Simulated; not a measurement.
Run report: Si24C23Cl, single-point calculation (part 1 of 2)

- system: Si24C23Cl (defect cell, 48 atoms in the cell)
- method: DFT PBE, scalar-relativistic, plane waves, PAW, spin-polarised

The structure derives from an entry of the Crystallography Open Database.

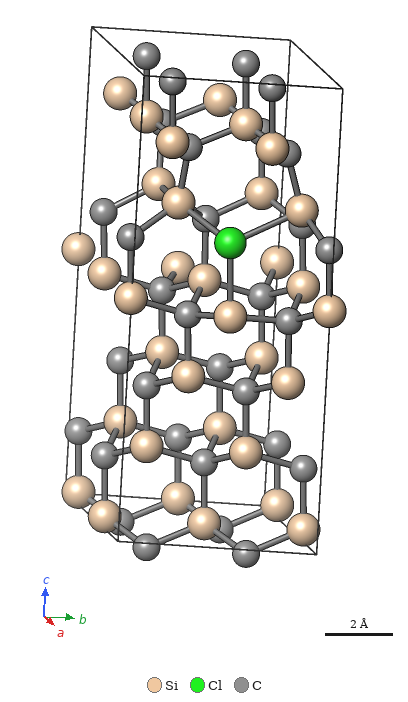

Figure 1. The input geometry (ball-and-stick view of the cell of the calculation, seen slightly off an axis). An atom can appear more than once, as a periodic image. Near neighbours in the periodic cell (some may lie outside the picture): Si has 4 C at 1.85 to 1.91 Å; Si has 3 C at 1.83 Å and 1 Cl at 2.27 Å; Si has 3 C at 1.84 to 1.86 Å, 1 Cl at 2.36 to 2.37 Å and 2 Si at 2.34 Å; Cl has 4 Si at 2.27 to 2.37 Å; C has 4 Si at 1.83 to 1.91 Å.

## Input
```yaml
crystal:
  lattice:
    - [-6.1556, 0.0, 0.0]
    - [-3.0778, -5.335, 0.0]
    - [-3.0778, 0.0, 15.1219]
  atoms:
    - { symbol: Si, position: [0.986584021, 0.165114758, 0.8605636703] }
    - { symbol: Si, position: [0.4844900452, 0.1670687888, 0.8630702674] }
    - { symbol: Si, position: [0.9866488865, 0.6677983272, 0.8606239056] }
    - { symbol: Si, position: [0.4839454538, 0.6677231847, 0.8605957473] }
    - { symbol: Si, position: [0.9051202411, 0.8346760099, 0.3540599838] }
    - { symbol: Si, position: [0.4048478767, 0.83350907, 0.3557185801] }
    - { symbol: Si, position: [0.9052636812, 0.3324370001, 0.3540732941] }
    - { symbol: Si, position: [0.4071633898, 0.3324548824, 0.354057167] }
    - { symbol: Si, position: [1.0009749572, 0.500060869, 0.4968161647] }
    - { symbol: Si, position: [0.4874656983, 0.5020750124, 0.5217800089] }
    - { symbol: Si, position: [0.9904340421, -0.0010516231, 0.5217284959] }
    - { symbol: Si, position: [0.4877984042, -0.0009704899, 0.521733663] }
    - { symbol: Si, position: [0.7366974682, 0.5000976443, 0.0254610678] }
    - { symbol: Si, position: [0.2361290005, 0.5001217047, 0.0265712202] }
    - { symbol: Si, position: [0.7364254334, 0.999810377, 0.0262934518] }
    - { symbol: Si, position: [0.236422571, 0.9998199804, 0.0262876585] }
    - { symbol: Si, position: [0.6904471557, 0.9142730149, 0.7037548557] }
    - { symbol: Si, position: [0.2370158693, 0.8335329002, 0.6914234553] }
    - { symbol: Si, position: [0.6911674432, 0.2938317041, 0.7034425247] }
    - { symbol: Si, position: [0.3102144301, 0.2938062991, 0.7035168985] }
    - { symbol: Si, position: [0.8210359552, 0.1666038441, 0.1903016656] }
    - { symbol: Si, position: [0.3208605311, 0.1661038184, 0.1911688989] }
    - { symbol: Si, position: [0.8201467242, 0.6666597532, 0.1912644387] }
    - { symbol: Si, position: [0.3208949069, 0.6666449169, 0.1912662337] }
    - { symbol: Cl, position: [0.9257681041, 0.5003039394, 0.647085528] }
    - { symbol: C, position: [0.4212238807, 0.5097174135, 0.6466810639] }
    - { symbol: C, position: [0.9356522699, 0.9953651839, 0.646648871] }
    - { symbol: C, position: [0.4213058343, 0.9953064951, 0.6466450612] }
    - { symbol: C, position: [0.6746431813, 0.4998711872, 0.1498107855] }
    - { symbol: C, position: [0.1739966416, 0.5001633718, 0.1507994769] }
    - { symbol: C, position: [0.6747538729, -0.000504503, 0.1503909969] }
    - { symbol: C, position: [0.1743493549, -0.0005087968, 0.1503834394] }
    - { symbol: C, position: [0.9244506359, 0.165858718, 0.9841747668] }
    - { symbol: C, position: [0.4228831002, 0.166906189, 0.986288766] }
    - { symbol: C, position: [0.9245469296, 0.6670794414, 0.9842375709] }
    - { symbol: C, position: [0.4230917257, 0.6670797568, 0.9842246609] }
    - { symbol: C, position: [0.8399406157, 0.8390853958, 0.4800106456] }
    - { symbol: C, position: [0.3423990584, 0.8333992793, 0.4807539511] }
    - { symbol: C, position: [0.8398321725, 0.3303712794, 0.4800682704] }
    - { symbol: C, position: [0.3487040395, 0.3303640699, 0.4800330521] }
    - { symbol: C, position: [0.6728526849, 0.8313113328, 0.8219573422] }
    - { symbol: C, position: [0.1744807351, 0.833618364, 0.816371561] }
    - { symbol: C, position: [0.6729229992, 0.3348618977, 0.821816746] }
    - { symbol: C, position: [0.1693771979, 0.334848966, 0.8218466758] }
    - { symbol: C, position: [0.7590953741, 0.1666442216, 0.3141280512] }
    - { symbol: C, position: [0.2588445291, 0.1658415192, 0.3154107377] }
    - { symbol: C, position: [0.7576821226, 0.6667902465, 0.315488392] }
    - { symbol: C, position: [0.258982433, 0.6667882938, 0.315488316] }
magnetization:
  spin_polarized: true
basis:
  ecutwfc: 420
  fft_grid_basis: typed
kpoints:
  mp_grid: { grid: [2, 2, 2] }
hamiltonian:
  xc: pbe
  pseudopotentials: { kind: paw }
scf:
  occupations: { method: gaussian, width: 0.05 }
  n_extra_bands: 18
output:
  forces: true
  stress: false
  eigenvalues: true
  bader: false
  write_density: false
  volumetric_format: npy
  populations: true
  band_densities:
    - { e_range: [-0.25, 0.25] }
    - { e_range: [-1.2, 0.0] }
    - { e_range: [0.0, 1.2] }
  dos:
    e_range: [-30, 8]
    de: 0.02
    method: { smearing: { sigma: 0.03, scheme: gaussian } }
    projected: { site_lists: { C: [C], Cl: [Cl], Si: [Si] } }
checkpoint:
  read: start.run
  write: ck
  compress: false
  write_wavefunctions: false
  write_every: 100000
```

Launch command:
```bash
dft run input.yaml --threads 4 --pin off --max-ram 10240MiB --backend cpu --events-out ev --progress --plain --runs-dir out
```

## What the program printed
```
Warning: checkpoint.read: spin seed differs: saved a716e41b9e94…, current 083a080d8c0e…; the loaded state replaces the seed-built initial guess (but the starting_ns of a DFT+U solve that opens without the state's occupation matrices), so the run may converge into the producing seed's basin, or, where the symmetry group that follows from this deck's starting moments and starting_ns does not hold the saved magnetisation, lose that magnetisation at its first build. Where atoms have moved since the state was saved, this difference can also decide whether moments are moved with them. A self-consistent run of this deck without the state starts from its starting moments and, under a DFT+U term, its starting_ns
scf.n_extra_bands = 18 over 98 filled bands (N_el = 195.0): the run solves 116 bands
Engine: dft, x86_64-unknown-linux-gnu
Pseudopotentials: kind: paw
Pseudopotential: Si, paw, valence charge 4, recommended cutoff 420 eV (normal), Si.paw
Pseudopotential: Cl, paw, valence charge 7, recommended cutoff 420 eV (normal), Cl.paw
Pseudopotential: C, paw, valence charge 4, recommended cutoff 420 eV (normal), C.paw
Functional definition: PBE
  parameter kappa = 0.804
  parameter beta = 0.06672455060314922
  exchange = pbe_x(kappa = kappa, mu = beta*pi^2/3)
  correlation = pbe_c(beta = beta)
Crystal: 48 atoms, lattice volume = 496.605 Å³
Basis set: ecut = 420 eV, 9737 PW (Γ), exchange–correlation on 90×90×216 points (8 copies of the dense FFT grid, shifted against one another)
Bands: 116, of which v1, the nominal top of the filled ones, is band 98 counted from 1 (97 counted from 0)
Symmetry: 1 space group operations
Space group: P1 (ITA 1), of the structure as read, at distance tolerance 7.9e-5 Å
k-points: 8
Non-local potential: Si, projectors of the file, l = 0: 2, l = 1: 2, l = 2: 2
Non-local potential: Cl, projectors of the file, l = 0: 2, l = 1: 2, l = 2: 2
Non-local potential: C, projectors of the file, l = 0: 2, l = 1: 2, l = 2: 1
PAW form: soft (Blöchl's): semilocal exchange-correlation on the pseudo side does not see the compensation charge
PAW one-centre angular grid: Si, 110 points (default); XC on 64 Gauss nodes
PAW one-centre angular grid: Cl, 110 points (default); XC on 64 Gauss nodes
PAW one-centre angular grid: C, 110 points (default); XC on 64 Gauss nodes
Initial density: read from a saved state, or passed on in memory by an earlier SCF of this step, an earlier step, the calling program or the single point that the run made first
Stability of the state it starts from, as read at its close in the collinear treatment: not read negative (Ritz values of 1 − χ₀K, real part plus size of imaginary part, from 0.30 to 0.31, by its mixing steps under no symmetry); its run was given moments
Initial wavefunctions: pseudopotential atomic-orbital guess
Functional: x = pbe(κ = 0.804, μ = 0.2195149727645171), c = pbe(β = 0.06672455060314922)
iter 1 solved again at ethr=1.33e-7 eV; its pass at ethr=3.10e-3 eV (dr2=2.60e-4 eV) is discarded
SCF iter   1: F=—  HF=-22114.615149 eV  |F-HF|=—  |Δ(HF+E_count)|=         —  Δρ=3.20e-7 (↑3.20e-7 ↓2.89e-7)  dr2=3.06e-9  dr2_m=9.53e-11  M=0.363 μB ∫|m|=0.401 μB  β_m=0.30  ethr=1.33e-7  ⟨swp⟩=3.8  Hψ=15189  notcnv=0
eigensolver tolerance schedule: the retry pair's looser diagonalisation over-reported the residual by 84918.81 of it (diagonalisation noise at an unbounded share of the residual, at the tolerance the schedule requests for it); recorded, not acted on — ethr = c·dr2/N_el stays at c = 1.0e-1
preconditioner: auto → Kerker (q_TF=auto, 2.335 Å⁻¹)  [metal: Δε(μ)=0.047 eV  Ē_g=10.243 eV  σ=0.050 eV  W_gap=0.49  n_scr=102 (ndim 8)  ℏωp=23.3 eV  f_vac=0.000  D(μ)=6.49/eV (n_scr^D=32)]
spin=Collinear: Kerker preconditioning applied to the charge; magnetization (m = ρ↑ − ρ↓) channel mixes plain (no charge-response kernel on spin).
SCF iter   2: F=—  HF=-22114.615432 eV  |F-HF|=—  |Δ(HF+E_count)|=   2.82e-4  Δρ=1.91e-7 (↑1.91e-7 ↓1.57e-7)  dr2=1.08e-9  dr2_m=7.81e-11  M=0.363 μB ∫|m|=0.401 μB  β_m=0.35  ethr=1.57e-12  ⟨swp⟩=10.8  Hψ=8596  notcnv=0
SCF iter   3: F=-22114.615432 eV  HF=-22114.615432 eV  |F-HF|=3.67e-10  |Δ(HF+E_count)|=  1.96e-10  Δρ=1.53e-7 (↑1.53e-7 ↓1.26e-7)  dr2=7.80e-10  dr2_m=5.73e-11  M=0.363 μB ∫|m|=0.401 μB  ethr=1.00e-12  ⟨swp⟩=1.0  Hψ=3788  notcnv=0
SCF 1 converged in 3 iterations: F = -22114.615432 eV  dr2 = 7.80e-10
  greatest PAW one-centre occupation: 0.914 electrons in one spin orbital (limit 2), on the Cl atom at site 24 (counted from 0), in its partial waves of l = 0
NSCF: frozen V_eff on 2 k-points
SCF converged after 3 iterations
Magnetization: 0.3628 μB (97.6814 up, 97.3186 down)
Absolute magnetization: 0.4027 μB (∫|ρ↑−ρ↓|, with the PAW one-centre terms)
Spin contamination: 0.0047 ħ² per cell (⟨S²⟩ above its minimum at these occupations)
Per-site moments (μB) at R_I (Å): [(0.0007397261538613536, 0.7710610354060371), (0.0011963108560054398, 0.7686104577350662), (0.000986330650253658, 0.771078726954184), (0.0009888416946288395, 0.7711734352433797), (0.003501172683937289, 0.7718546723332937), (0.002627607904256183, 0.7733725537748238), (0.0035257632639347156, 0.7714115885629176), (0.00352468917703754, 0.7714492921586718), (0.0018889368295820841, 0.7533365868950915), (0.002924003427220812, 0.7727468406291788), (0.0029408837438681715, 0.7725628744952978), (0.002942285093023415, 0.7726600810560429), (0.0005071830559261524, 0.7756668087073703), (0.0004055006918090277, 0.7749090063875617), (0.0004569750711781826, 0.7740941615432022), (0.0004576579044105591, 0.7740831335758229), (0.0011248287155934049, 0.7595892810628627), (9.57349297837025e-6, 0.7647317084107649), (0.0014110205854928008, 0.7600851682057234), (0.0014068114215541013, 0.7596595238519256), (0.0010573401021628003, 0.7724022212444391), (0.0012185012977647025, 0.7749939409714273), (0.001291247507053382, 0.774882554052047), (0.0012911794024117618, 0.7748708544675976), (0.0018546972158497842, 0.9373479535297551), (0.0008382873683602429, 0.764701557925486), (0.0011608091500779415, 0.7648797454648671), (0.0011677793316520087, 0.7647317084107649), (0.0012749209887487514, 0.7756668087073703), (-9.838504182665718e-5, 0.7749090063875617), (0.0022214409687122466, 0.7740941615432022), (0.0022076601071071983, 0.7740831335758229), (0.00015217559197394634, 0.7710610354060371), (-1.1631989428079746e-5, 0.7686104577350662), (0.0007025137478401526, 0.771078726954184), (0.000712919905973743, 0.7711734352433797), (0.002359877706144508, 0.7534155991756403), (-0.003172716303146671, 0.7725628744952978), (0.0027778192562275244, 0.7533365868950915), (0.0027592972152441788, 0.7536527322113121), (0.0017486139605986028, 0.7595892810628627), (-0.00075504763021009, 0.7793992874143616), (0.0015302704027300165, 0.7600851682057234), (0.001534207530192995, 0.7596595238519256), (-0.0029682758641278715, 0.7714115885629176), (0.0007634000268784887, 0.7733725537748238), (0.0016914780576429336, 0.7736227105865202), (0.0017134470606724429, 0.7735858823210597)]
Free energy (F): -22114.615432 eV
Harris-Foulkes:  -22114.615432 eV  (|F-HF|=3.67e-10)
Internal energy: -22114.607320 eV  (E = F + TS)
E sigma→0 (E₀):  -22114.611376 eV
Entropy (-TS):   -0.008111 eV (-0.169 meV/atom)
Fermi energy:    11.822657 eV
--- Per-component energies (eV) ---
  E_band       = 719.942334
  E_kinetic    = 3361.933549
  E_local      = -2577.548879  (includes V_loc(G=0)·N_el)
  E_nonlocal   = 1249.582021
  E_hartree    = 799.439552
  E_xc         = -2600.167910
  E_vxc        = -2699.452550  (∫ρ·V_xc dr)
  E_paw        = -15252.208909  (= ΣΔE_a)
  E_vpaw       = -213.451389  (= ΣTr[D̂ρ^β])
  E_aug_tail   = 0.000388  (compensation charges beyond the density's cutoff)
  E_ewald      = -7095.637131
  E_smearing   = -0.008111  (= −TS)
  E_closure    = 0.000000  (closes the sum)
  Σ components = -22114.615432   (vs F -22114.615432, Δ=0.00e0)
```

Cost: the run behind this (48 atoms in its input, 3 SCF iterations) took 22 s (wall time) on 4 threads of Intel Xeon Platinum 8488C (Sapphire Rapids), with a peak memory of 2.2 GiB. The host was shared, and the program was a development build.
